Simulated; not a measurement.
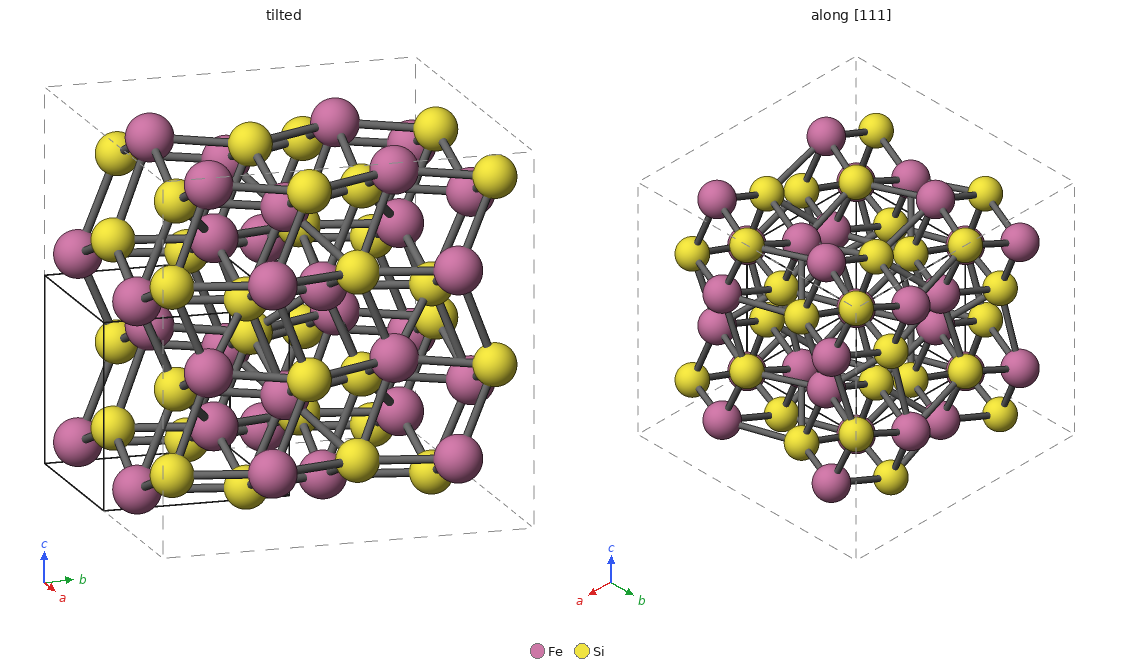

Ball-and-stick representation of a periodic structure, projected slightly off an axis and along [111]. Solid lines give the conventional unit cell, repeated here 2×2×2 times. Cell: a = 4.403 Å, b = 4.403 Å, c = 4.403 Å, α = 90.00°, β = 90.00°, γ = 90.00°.

State composition, symmetry and coordination.

Chemical formula FeSi. It belongs to space group P2_13 (No. 198) and has a primitive cubic lattice. It has 8 atoms to the cell (4 Fe, 4 Si). Each Fe has seven Si at about 2.3 to 2.5 Å. The coordination shell of Si holds seven Fe at about 2.3 to 2.5 Å. Some metal-metal contacts may not be counted. The bonds build a three-dimensional framework.

The structure comes from a structure listed in the Materials Project. Earlier steps of the study may have refined or changed the cell and positions. The program was used for an electronic-structure calculation on it.
